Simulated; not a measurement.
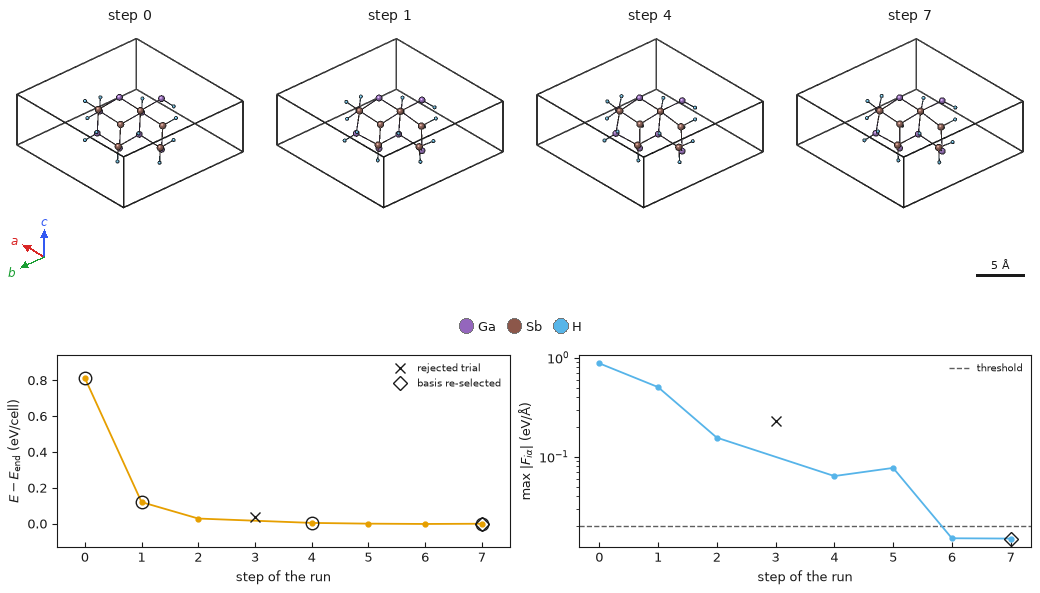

Frames of a relaxation of a wire of composition Ga3Sb3H7, marked on the history of the run. The picture is a ball-and-stick view of the cell of the calculation, with the vacuum cut short, seen from a free direction.

Case: wire along [0 0 1], 12 atoms a period, capped with H.

Method: DFT PBE, scalar-relativistic, plane waves, PAW. Settings: plane-wave cutoff 420 eV; k-point mesh 1 × 1 × 9; occupations gaussian; smearing width 0.05 eV; no spin polarisation; cell relaxed at fixed a, b, alpha, beta, gamma; force threshold 0.02 eV/Å; at most 45 steps.

Q: Describe the path.

A: The energy falls by 0.814 eV per cell of the calculation in 5 accepted moves (7 points after the start). The largest force component goes from 0.88 to 0.015 eV/Å. The line search rejected the trial step at point 3 of the run, counted from 0. At 1 point the geometry stayed and the basis and grid were re-selected for the new cell (energy shift of 1.3 meV per cell of the calculation at most each time). The largest move relative to the centre of the atoms is that of an H atom, 0.25 Å. By element the largest moves are H 0.25 Å, Ga 0.24 Å, Sb 0.23 Å. Along the periodic axis the drawn cell goes c 6.214 → 6.182 Å (−0.5 %). Some distances before and after: Ga–Sb 2.691 → 2.733 Å, Ga–Sb 2.691 → 2.652 Å, Ga–Sb 2.691 → 2.675 Å, Ga–Sb 2.691 → 2.706 Å. Among the angles between lasting bonds that change: H–Ga–H 109.5° → 126.0°, H–Sb–H 109.5° → 95.7°, Sb–Ga–Sb 109.5° → 96.5°. Energy changes below include the shifts from bases selected anew. From step 0 to 1: a Sb atom moves most (0.19 Å), energy −0.693 eV per cell of the calculation. From step 1 to 4: an H atom moves most (0.13 Å), energy −0.116 eV per cell of the calculation. From step 4 to 7: H atoms move most (0.10 Å), energy −4.6 meV per cell of the calculation.

Timing: the PBE cell relaxation behind this (26 atoms in its input) took 3 min of wall time on 4 threads of AMD EPYC 9R45 (Zen 5), with a peak memory of 5.1 GiB. The command was `dft run input.yaml --threads 4 --pin off --max-ram 11264MiB --backend cpu --events-out ev --progress --plain --runs-dir out`. The host was shared with other jobs. The program was a development build.
